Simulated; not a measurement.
## Geometry relaxation, with input and output: HfO2 (part 2 of 2)

HfO2 (P4₂/mnm, 6 atoms in the cell); DFT, PBE, plane waves, PAW, no spin polarisation; cutoff 420 eV, 6×6×8 k-mesh, Fermi–Dirac smearing of 0.02 eV. The structure derives from a Materials Project entry.

Geometry of the input (Å; fractional positions):
```
4.8135  0.0000  0.0000
0.0000  4.8135  0.0000
0.0000  0.0000  3.2054
Hf 0.0000  0.0000  0.0000
Hf 0.5000  0.5000  0.5000
O  0.1950  0.8050  0.5000
O  0.3050  0.3050  0.0000
O  0.6950  0.6950  0.0000
O  0.8050  0.1950  0.5000
```

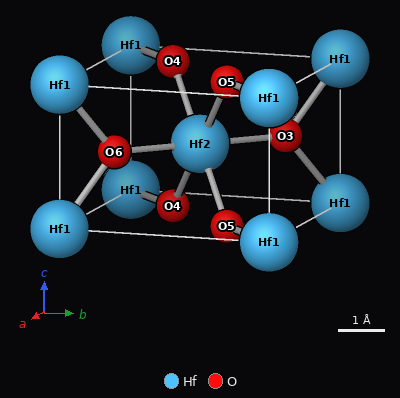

Fig. 1: The geometry at step 4 of the log (ball-and-stick view of the cell of the calculation, seen slightly off an axis; atoms are numbered from 1 in the order of the input).

Log, continued:
```
SCF iter   1: F=—  HF=-33723.205958 eV  |F-HF|=—  |Δ(HF+E_count)|=         —  Δρ=2.05e-4  dr2=3.15e-5  ethr=6.25e-8  ⟨swp⟩=2.0  Hψ=10306  notcnv=0
preconditioner: auto → Resta (q_TF=auto, 2.722 Å⁻¹)  ε∞=5.0  [insulator: Δε(μ)=3.903 eV  Ē_g=17.859 eV  σ=0.020 eV  W_gap=1.00  n_scr=30 (ndim 8)  ℏωp=35.9 eV  f_vac=0.097  D(μ)=0.00/eV (n_scr^D=0)  ε∞_Penn≈5.0]
SCF iter   2: F=—  HF=-33723.205850 eV  |F-HF|=—  |Δ(HF+E_count)|=   1.08e-4  Δρ=9.05e-5  dr2=9.61e-6  ethr=4.15e-8  ⟨swp⟩=2.0  Hψ=3414  notcnv=0
SCF iter   3: F=—  HF=-33723.205848 eV  |F-HF|=—  |Δ(HF+E_count)|=   2.42e-6  Δρ=4.83e-5  dr2=2.49e-6  ethr=1.26e-8  ⟨swp⟩=2.2  Hψ=2918  notcnv=0
SCF iter   4: F=-33723.205847 eV  HF=-33723.205847 eV  |F-HF|=1.06e-7  |Δ(HF+E_count)|=   4.79e-7  Δρ=1.35e-5  dr2=1.57e-7  ethr=4.07e-10  ⟨swp⟩=3.3  Hψ=9958  notcnv=0
SCF 7 converged in 4 iterations: F = -33723.205847 eV  dr2 = 1.57e-7
relax step   7: F+E_penalty+E_count = -33723.20584715 eV  Δ(F+E_penalty+E_count) = +3.909e-4 eV  max|allowed force component| = 1.815e-5 eV/Å  Δτ_max = 0.0000 Å  P = +0.014 GPa  Ω = 77.113 Å³  energy of the carried Pulay correction = -5.258e-4 eV  (4 SCF iters, dr2 threshold 3.09e-7 eV, accepted)
iter 1 solved again at ethr=1.59e-7 eV; its pass at ethr=3.10e-3 eV (dr2=1.21e-4 eV) is discarded
SCF iter   1: F=—  HF=-33723.206484 eV  |F-HF|=—  |Δ(HF+E_count)|=         —  Δρ=2.18e-5  dr2=1.79e-7  ethr=1.59e-7  ⟨swp⟩=3.1  Hψ=13765  notcnv=0
preconditioner: auto → Resta (q_TF=auto, 2.722 Å⁻¹)  ε∞=5.0  [insulator: Δε(μ)=3.902 eV  Ē_g=17.860 eV  σ=0.020 eV  W_gap=1.00  n_scr=30 (ndim 8)  ℏωp=35.9 eV  f_vac=0.097  D(μ)=0.00/eV (n_scr^D=0)  ε∞_Penn≈5.0]
SCF iter   2: F=—  HF=-33723.206386 eV  |F-HF|=—  |Δ(HF+E_count)|=   9.80e-5  Δρ=1.29e-5  dr2=9.52e-8  ethr=2.36e-10  ⟨swp⟩=2.6  Hψ=4482  notcnv=0
SCF iter   3: F=—  HF=-33723.206386 eV  |F-HF|=—  |Δ(HF+E_count)|=   7.33e-8  Δρ=5.75e-6  dr2=2.33e-8  ethr=1.25e-10  ⟨swp⟩=2.0  Hψ=3711  notcnv=0
SCF iter   4: F=—  HF=-33723.206386 eV  |F-HF|=—  |Δ(HF+E_count)|=   3.62e-9  Δρ=1.73e-6  dr2=2.82e-9  ethr=3.07e-11  ⟨swp⟩=2.0  Hψ=3702  notcnv=0
SCF iter   5: F=—  HF=-33723.206386 eV  |F-HF|=—  |Δ(HF+E_count)|=   3.05e-9  Δρ=9.99e-7  dr2=8.65e-10  ethr=3.71e-12  ⟨swp⟩=2.0  Hψ=4187  notcnv=0
SCF iter   6: F=—  HF=-33723.206386 eV  |F-HF|=—  |Δ(HF+E_count)|=  2.55e-10  Δρ=3.03e-7  dr2=6.20e-11  ethr=1.14e-12  ⟨swp⟩=2.0  Hψ=4030  notcnv=0
SCF iter   7: F=-33723.206386 eV  HF=-33723.206386 eV  |F-HF|=7.28e-12  |Δ(HF+E_count)|=  7.28e-12  Δρ=9.07e-8  dr2=4.83e-12  ethr=1.00e-12  ⟨swp⟩=4.8  Hψ=8470  notcnv=0
SCF 8 converged in 7 iterations: F = -33723.206386 eV  dr2 = 4.83e-12
relax step   8: F+E_penalty+E_count = -33723.20638615 eV  Δ(F+E_penalty+E_count) = -5.390e-4 eV  max|allowed force component| = 1.211e-4 eV/Å  Δτ_max = 0.0000 Å  P = +0.019 GPa  Ω = 77.113 Å³  stress off target by 2.16e-2 GPa  SCF on the basis re-selected at this cell (its energy is not comparable with the rows above)  (7 SCF iters)
```

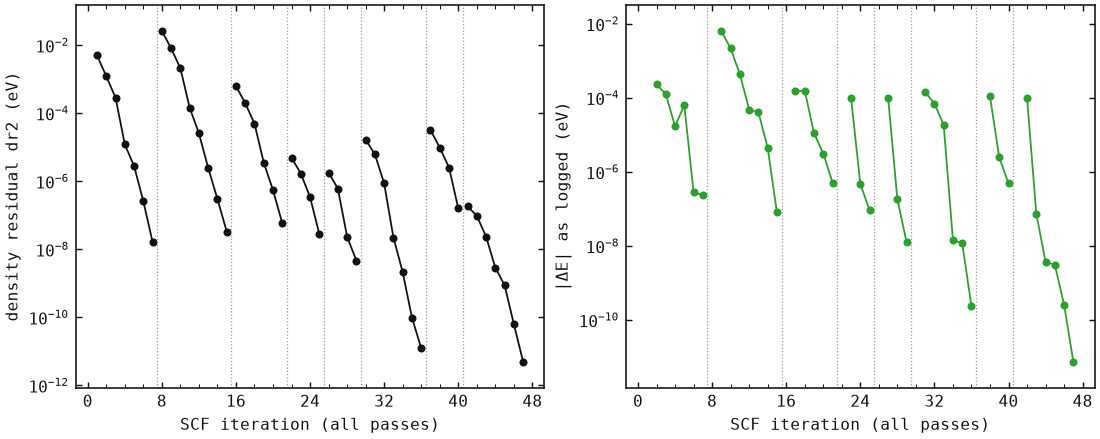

Fig. 2: Convergence of the self-consistent field: density residual dr2 and size of the energy change against the SCF iteration. The dotted lines part the SCF passes of the relaxation: geometry steps, rejected trials and re-solves on a re-selected basis. The 8 passes take 4 to 8 iterations each, 47 in all.

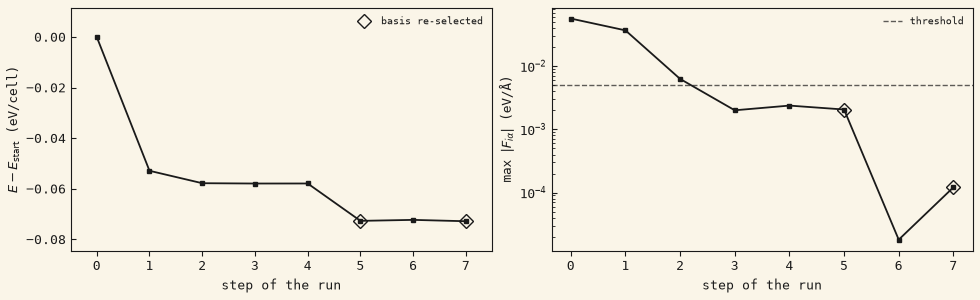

Fig. 3: Progress of the relaxation, step by step (the first geometry is step 0 here and step 1 in the log).

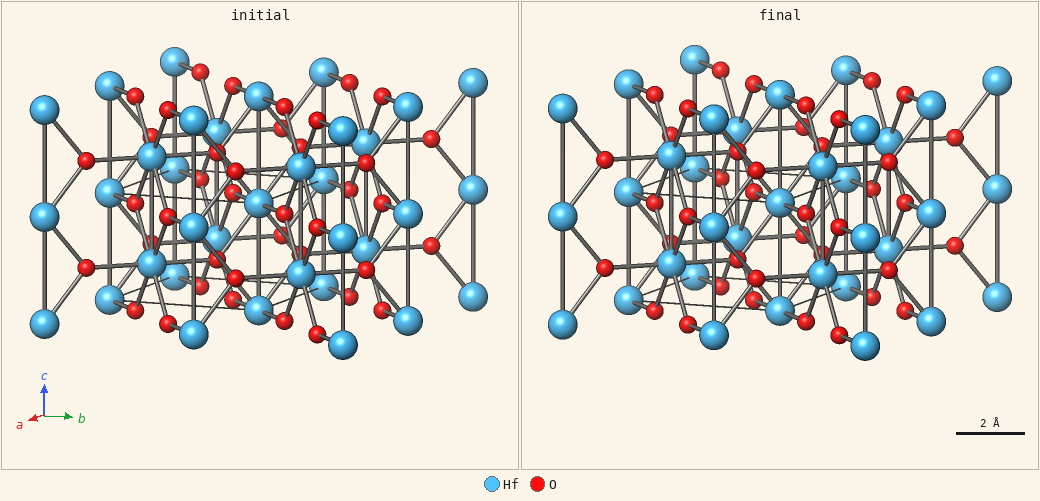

Fig. 4: Before (left) and after (right) the relaxation, at one scale (ball-and-stick view of the cell of the calculation, repeated 2 × 2 × 2, seen slightly off an axis). After 5 geometry steps the energy has fallen by 72.3 meV per cell of the calculation. Largest force component: 0.057 eV/Å at the start, 0.00012 eV/Å at the end. The pressure goes from 8.54 to 0.02 GPa. No atom moves by more than 0.005 Å relative to the cell. Cell: a = b 4.814 → 4.880 Å (+1.4 %), c 3.205 → 3.238 Å (+1.0 %). Volume +3.8 %. Among the contacts that change: Hf1–Hf1 3.205 → 3.238 Å, Hf1–O4 2.077 → 2.106 Å, Hf1–O3 2.081 → 2.104 Å. The space group stays P4_2/mnm (No. 136). The energy change given includes the shifts at the re-selections in mid-walk, which come without any move. A last SCF at the same geometry on a re-selected plane-wave basis shifts the energy by −0.5 meV per cell of the calculation. (Atoms are counted from 1 in the order of the input.)

```
basis re-selected at this cell: Δ(F+E_penalty+E_count) = -5.390e-4 eV, ΔP = +0.005 GPa vs the last step (what re-selecting the basis moved, of the pressure what is left beyond the Pulay correction that the steps carried, after the strain that the cell walked since its last selection, with what the two solves' SCF thresholds leave and, on support functions, any second-order correction that the steps lacked; it is no measure of the basis error at this ecutwfc). This SCF's stress stands 2.16e-2 GPa from its target on what of the cell is left free (relax.cell.stress_tol is 5.00e-2 GPa) and its largest allowed force component is 1.21e-4 eV/Å (relax.f_tol is 5.00e-3 eV/Å): within both
SCF converged after 7 iterations
Free energy (F): -33723.206386 eV
Harris-Foulkes:  -33723.206386 eV  (|F-HF|=7.28e-12)
Internal energy: -33723.206386 eV  (E = F + TS)
E sigma→0 (E₀):  -33723.206386 eV
Fermi energy:    13.989664 eV
--- Per-component energies (eV) ---
  E_band       = -157.592472
  E_kinetic    = 1539.206410
  E_local      = -13152.284679  (includes V_loc(G=0)·N_el)
  E_nonlocal   = -2293.915466
  E_hartree    = 5974.848793
  E_xc         = -893.858665
  E_vxc        = -907.086291  (∫ρ·V_xc dr)
  E_paw        = -14486.848784  (= ΣΔE_a)
  E_vpaw       = 2706.779950  (= ΣTr[D̂ρ^β])
  E_aug_tail   = 0.009949  (compensation charges beyond the density's cutoff)
  E_ewald      = -10410.363943
  E_smearing   = -0.000000  (= −TS)
  E_closure    = 0.000000  (closes the sum)
  Σ components = -33723.206386   (vs F -33723.206386, Δ=0.00e0)
--- Forces (eV/Å), atoms counted from 1 ---
  atom   1  Hf    -0.00000000     0.00000000     0.00000000
  atom   2  Hf     0.00000000     0.00000000     0.00000000
  atom   3  O     -0.00012106     0.00012106     0.00000000
  atom   4  O      0.00012106     0.00012106     0.00000000
  atom   5  O     -0.00012106    -0.00012106     0.00000000
  atom   6  O      0.00012106    -0.00012106     0.00000000
  max |Σ_I F_I| component: 1.73e-18 eV/Å
--- Stress (GPa, compression-positive) ---
        0.021615       0.000000       0.000000
        0.000000       0.021615       0.000000
        0.000000       0.000000       0.013667
  P = ⅓ Tr σ = 0.0190 GPa (0.190 kbar)
--- Relaxed structure (6 steps of the walk, 6 accepted, 2 SCFs on fresh bases) ---
  F+E_penalty+E_count = -33723.20638615 eV   max|allowed force component| = 1.211e-4 eV/Å   (the final SCF, on the basis selected at the relaxed cell)
  cell:  # Å, volume = 77.1134 Å³
    - [4.8804057188675625, 2.2399263858744086e-34, 0.0]
    - [2.2399263858744086e-34, 4.8804057188675625, 0.0]
    - [0.0, 0.0, 3.237559332778911]
  atoms:
    - { symbol: Hf, position: [-2.6278048518504688e-20, -1.2669773392850327e-20, 0.0] }
    - { symbol: Hf, position: [0.5, 0.5, 0.5] }
    - { symbol: O, position: [0.1948109072587976, 0.8051890927412022, 0.5] }
    - { symbol: O, position: [0.30518909274120243, 0.30518909274120243, 0.0] }
    - { symbol: O, position: [0.6948109072587977, 0.6948109072587977, 0.0] }
    - { symbol: O, position: [0.8051890927412022, 0.1948109072587976, 0.5] }
```

Trajectory as extended XYZ (Å, eV, eV/Å), 8 frames, from step=1 to step=8:
```
6
Lattice="4.8135 0.0000 0.0000 0.0000 4.8135 0.0000 0.0000 0.0000 3.2054" Properties=species:S:1:pos:R:3:forces:R:3 step=1 energy=-33723.13354 pressure_GPa=8.54
Hf    0.0000    0.0000    0.0000    0.0000   0.0000   0.0000
Hf    2.4068    2.4068    1.6027    0.0000   0.0000   0.0000
O     0.9384    3.8751    1.6027    0.0566  -0.0566   0.0000
O     1.4683    1.4683    0.0000   -0.0566  -0.0566   0.0000
O     3.3452    3.3452    0.0000    0.0566   0.0566   0.0000
O     3.8751    0.9384    1.6027   -0.0566   0.0566   0.0000
6
Lattice="4.8887 0.0000 0.0000 0.0000 4.8887 0.0000 0.0000 0.0000 3.2438" Properties=species:S:1:pos:R:3:forces:R:3 step=2 energy=-33723.18644 pressure_GPa=-1.57
Hf    0.0000    0.0000    0.0000    0.0000   0.0000   0.0000
Hf    2.4444    2.4444    1.6219    0.0000   0.0000   0.0000
O     0.9535    3.9352    1.6219   -0.0368   0.0368   0.0000
O     1.4908    1.4908    0.0000    0.0368   0.0368   0.0000
O     3.3979    3.3979    0.0000   -0.0368  -0.0368   0.0000
O     3.9352    0.9535    1.6219    0.0368  -0.0368   0.0000
6
Lattice="4.8763 0.0000 0.0000 0.0000 4.8763 0.0000 0.0000 0.0000 3.2387" Properties=species:S:1:pos:R:3:forces:R:3 step=3 energy=-33723.19135 pressure_GPa=-0.09
Hf    0.0000    0.0000    0.0000    0.0000   0.0000   0.0000
Hf    2.4381    2.4381    1.6194    0.0000   0.0000   0.0000
O     0.9502    3.9261    1.6194   -0.0063   0.0063   0.0000
O     1.4879    1.4879    0.0000    0.0063   0.0063   0.0000
O     3.3883    3.3883    0.0000   -0.0063  -0.0063   0.0000
O     3.9261    0.9502    1.6194    0.0063  -0.0063   0.0000
6
Lattice="4.8766 0.0000 0.0000 0.0000 4.8766 0.0000 0.0000 0.0000 3.2374" Properties=species:S:1:pos:R:3:forces:R:3 step=4 energy=-33723.19148 pressure_GPa=-0.00
Hf    0.0000    0.0000    0.0000    0.0000   0.0000   0.0000
Hf    2.4383    2.4383    1.6187    0.0000   0.0000   0.0000
O     0.9502    3.9264    1.6187   -0.0020   0.0020   0.0000
O     1.4881    1.4881    0.0000    0.0020   0.0020   0.0000
O     3.3885    3.3885    0.0000   -0.0020  -0.0020   0.0000
O     3.9264    0.9502    1.6187    0.0020  -0.0020   0.0000
6
Lattice="4.8771 0.0000 0.0000 0.0000 4.8771 0.0000 0.0000 0.0000 3.2369" Properties=species:S:1:pos:R:3:forces:R:3 step=5 energy=-33723.19146 pressure_GPa=0.00
Hf    0.0000    0.0000    0.0000    0.0000   0.0000   0.0000
Hf    2.4385    2.4385    1.6185    0.0000   0.0000   0.0000
O     0.9501    3.9270    1.6185    0.0024  -0.0024   0.0000
O     1.4884    1.4884    0.0000   -0.0024  -0.0024   0.0000
O     3.3886    3.3886    0.0000    0.0024   0.0024   0.0000
O     3.9270    0.9501    1.6185   -0.0024   0.0024   0.0000
6
Lattice="4.8771 0.0000 0.0000 0.0000 4.8771 0.0000 0.0000 0.0000 3.2369" Properties=species:S:1:pos:R:3:forces:R:3 step=6 energy=-33723.20624 pressure_GPa=0.34
Hf    0.0000    0.0000    0.0000    0.0000   0.0000   0.0000
Hf    2.4385    2.4385    1.6185    0.0000   0.0000   0.0000
O     0.9501    3.9270    1.6185    0.0021  -0.0021   0.0000
O     1.4884    1.4884    0.0000   -0.0021  -0.0021   0.0000
O     3.3886    3.3886    0.0000    0.0021   0.0021   0.0000
O     3.9270    0.9501    1.6185   -0.0021   0.0021   0.0000
6
Lattice="4.8804 0.0000 0.0000 0.0000 4.8804 0.0000 0.0000 0.0000 3.2376" Properties=species:S:1:pos:R:3:forces:R:3 step=7 energy=-33723.20585 pressure_GPa=0.01
Hf    0.0000    0.0000    0.0000    0.0000   0.0000   0.0000
Hf    2.4402    2.4402    1.6188    0.0000   0.0000   0.0000
O     0.9508    3.9296    1.6188    0.0000   0.0000   0.0000
O     1.4894    1.4894    0.0000    0.0000   0.0000   0.0000
O     3.3910    3.3910    0.0000    0.0000   0.0000   0.0000
O     3.9296    0.9508    1.6188    0.0000   0.0000   0.0000
6
Lattice="4.8804 0.0000 0.0000 0.0000 4.8804 0.0000 0.0000 0.0000 3.2376" Properties=species:S:1:pos:R:3:forces:R:3 step=8 energy=-33723.20639 pressure_GPa=0.02
Hf    0.0000    0.0000    0.0000    0.0000   0.0000   0.0000
Hf    2.4402    2.4402    1.6188    0.0000   0.0000   0.0000
O     0.9508    3.9296    1.6188   -0.0001   0.0001   0.0000
O     1.4894    1.4894    0.0000    0.0001   0.0001   0.0000
O     3.3910    3.3910    0.0000   -0.0001  -0.0001   0.0000
O     3.9296    0.9508    1.6188    0.0001  -0.0001   0.0000
```

Summary:

| quantity | value |
| --- | --- |
| outcome | converged |
| space group (tolerance 0.01 Å) | P4₂/mnm (136) |
| electrons treated | 76 |
| free energy | −33723.2064 eV |
| Fermi energy | 13.990 eV |
| pressure | 0.02 GPa |
| final volume | 77.11 Å³ |
| largest force (length of the vector) at the end | under 0.001 eV/Å |
| final cell | a = 4.880 Å, b = 4.880 Å, c = 3.238 Å, α = 90.00°, β = 90.00°, γ = 90.00° |
| wall time | 19 s (CPU time 65 s) |
| peak memory | 0.49 GiB |

Notes:

Spin–orbit coupling is left out, which matters for Hf.

Hardware used: 4 threads of Arm Neoverse V2. The host was shared, and the program was a development build.
